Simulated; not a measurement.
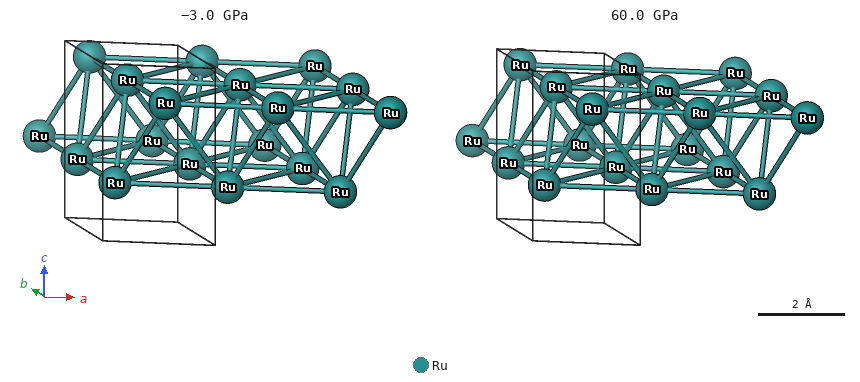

A crystal of Ru (set up in P6_3/mmc), relaxed (cell and atoms) at several target pressures. The picture shows the first and the last member. A ball-and-stick model of the cell of the calculation, repeated 3 × 3 × 1 with one cell outlined, seen slightly off an axis.

Computed with an electronic-structure code: DFT PBEsol, scalar-relativistic, plane waves, PAW. (plane-wave cutoff 420 eV; k-point mesh 18 × 18 × 10; occupations gaussian; smearing width 0.1 eV; no spin polarisation; cell and atoms relaxed; force threshold 0.008 eV/Å)

```
pressure (GPa)  volume (Å³/atom)  a (Å)  c (Å)
          −3.0            13.436  2.698  4.263
           0.0            13.318  2.689  4.252
           3.0                 ?      ?      ?
           8.0            13.030  2.669  4.224
          15.0            12.804  2.653  4.201
          30.0            12.384  2.623  4.158
          60.0            11.721  2.573  4.087
```

One row is withheld. What does the calculation give there?

Murnaghan's form V = V₀(1 + B′P/B₀)^(−1/B′), with V₀ = 13.318 Å³ from the row at zero pressure, fits the other rows with B₀ = 349 GPa and B′ = 4.44 (largest miss 0.001 Å³). At 3.0 GPa it gives 13.318 × (1 + 4.44 × 3.0/349)^(−1/4.44) = 13.206 Å³ per atom. The calculation gives 13.206 Å³/atom (a = 2.682 Å, c = 4.241 Å). The estimate is right to the digits shown. From the first member to the last: Ru–Ru 2.698 → 2.573 Å, Ru–Ru 2.640 → 2.527 Å.

The whole series:

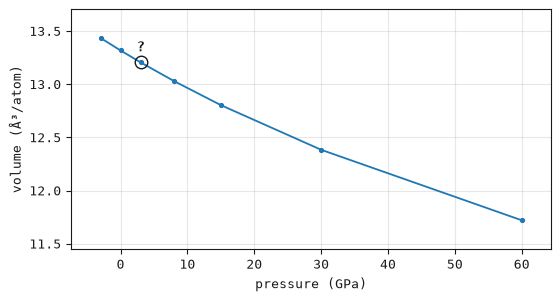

Whether another phase lies lower wasn't checked.

Timing: 7 of the runs behind this (inputs of 2 atoms) took 30 to 62 s of wall time each (median 45 s), on one thread of Arm Neoverse V1 or Intel Xeon at 2.5 GHz (Skylake/Cascade Lake). For example: PBEsol cell relaxation, 30 s. Launch command: `dft run input.yaml --threads 1 --pin off --max-ram 2560MiB --backend cpu --events-out ev --progress --plain --runs-dir out`. The hosts were shared, so the times are rough. The program was a development build.
